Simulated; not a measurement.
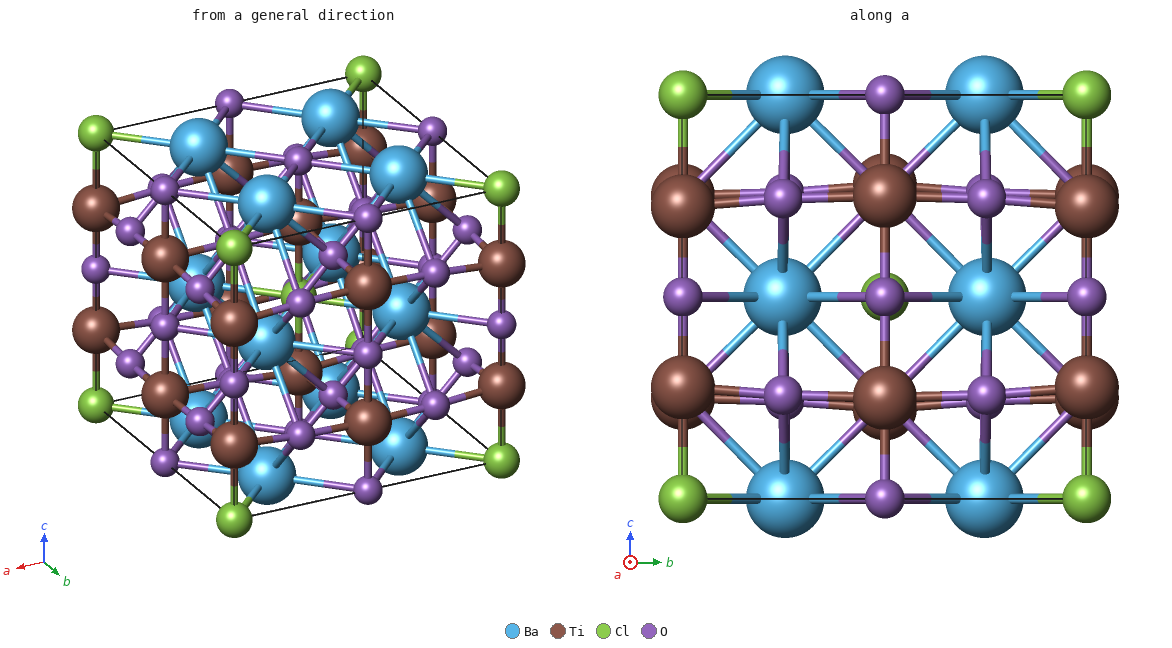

Structure drawing (ball-and-stick), viewed from a general direction and along the a axis. The conventional unit cell is drawn as a box.

The composition is Ba$_{4}$Ti$_{4}$ClO$_{11}$.

**To which atoms is each Cl bonded?**

Four Ba and two Ti in a distorted octahedral arrangement.

**Describe the environment of the O atoms.**

Four Ba and two Ti in a distorted octahedral arrangement.

**Is the bonded network molecular, chain-like, layered or three-dimensional?**

The bonds build a three-dimensional framework.

Its origin is a structure as deposited in the Crystallography Open Database, repeated into a supercell with a point defect put in. The atoms were relaxed in a fixed cell with DFT, PBE, plane-wave PAW, scalar-relativistic.

At this level of theory the cell isn't at rest (compressed, at 15 GPa), so its distances can differ from those at equilibrium, the more so the softer the solid.

Time and hardware: the run behind this (20 atoms in its input) needed 71 s of wall time on one thread of Arm Neoverse V1, with a peak memory of 0.7 GiB. The host was shared, and the program was a development build.
